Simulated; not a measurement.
System: MoW.

```
CELL_PARAMETERS angstrom
3.07236 0.00000 0.00000
0.00000 4.35600 0.00000
0.00000 0.00000 4.34267
ATOMIC_POSITIONS crystal
Mo 0.00000 0.00000 0.00000
Mo 0.50000 0.50000 0.00000
W 0.00000 0.50000 0.50000
W 0.50000 0.00000 0.50000
```

Space group Cmmm; a structure generated by program, which may or may not match a known phase; changed on purpose from its base cell (volume × 0.91, shape and atoms relaxed); computed pressure about 32 GPa in this cell; computed without spin polarisation.

These are results of DFT PBE, scalar-relativistic, plane waves, PAW, not measurements.

What will maps of the valence pseudo-density and electron localisation function show?

Mo–W (2.66 Å): ρ is about 0.44 e/Å³ halfway; the ELF is about 0.30 at the midpoint.

Metal or insulator at this level of theory?

It has no gap at the Fermi level at this level of theory.

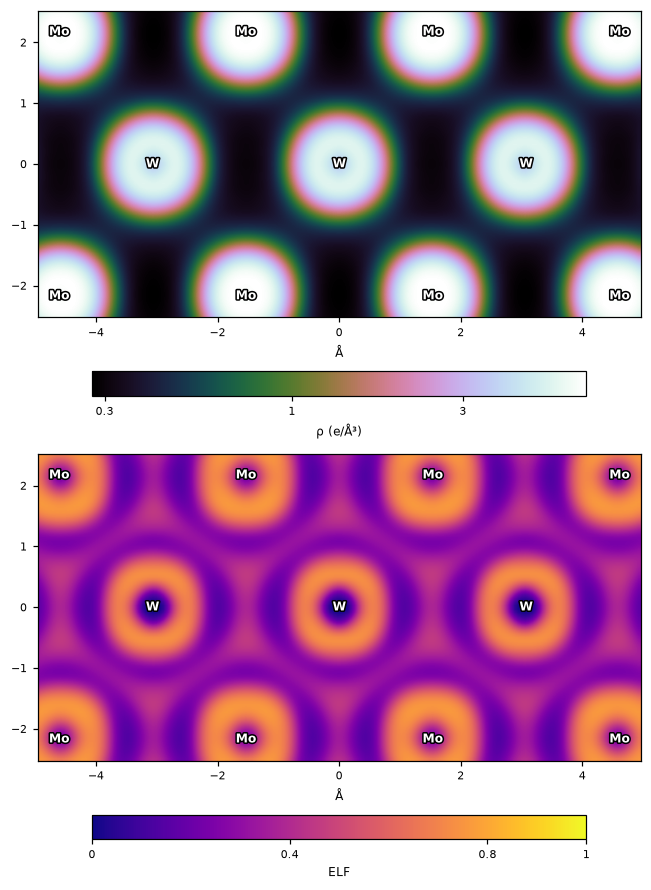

Computed valence pseudo-density and electron localisation function on the (010) plane of the conventional cell, in this order. 

Timing: a run of the PBE fixed-volume relaxation behind this (2 atoms in its input) took 53 s on one thread of Arm Neoverse V2, with a peak memory of 0.7 GiB. The host was shared with other jobs. The program was a development build.
